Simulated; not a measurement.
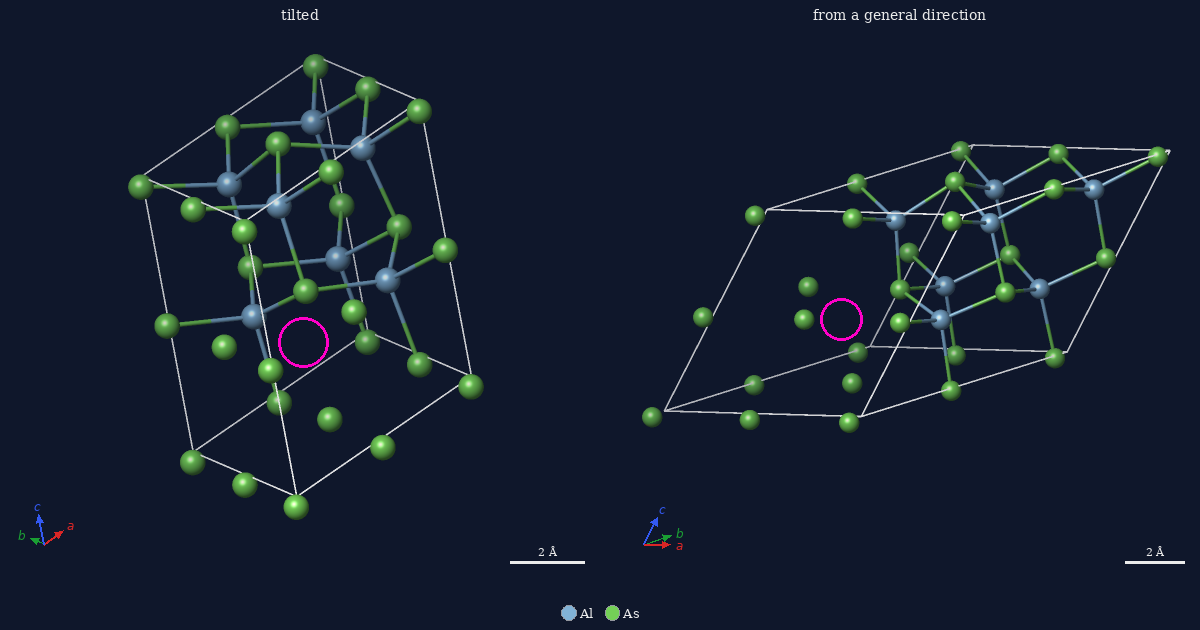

We look at a ball-and-stick model of the crystal slightly off an axis and from a general direction. Thin lines show the supercell, with boundary atoms drawn in all their periodic places. The host is AlAs, in a cell of 16 sites, and the cell carries a charge of -2. A ring marks the defect's site.

Describe the defect.

An aluminium vacancy. Around the empty site lie four As at about 2.3 Å.

Calculation details: DFT PBE, scalar-relativistic, plane waves, PAW; plane waves up to 420 eV, a 3×3×3 sampling of the Brillouin zone, Gaussian smearing of 0.01 eV, collinear spins.

Is the defect magnetic?

Yes, a net moment of 0.4 μB per cell in this solution, though bands are partly filled on the k-mesh, so it needn't be a moment of the defect.

The atoms were relaxed in the host's cell with DFT PBE, scalar-relativistic, plane waves, PAW.

Run time: the PBE relaxation behind this (15 atoms in its input) needed 74 s (wall time) on 4 threads of AMD EPYC (Zen 3), with a peak memory of 1.1 GiB. The machine was shared, and the program was a development build.
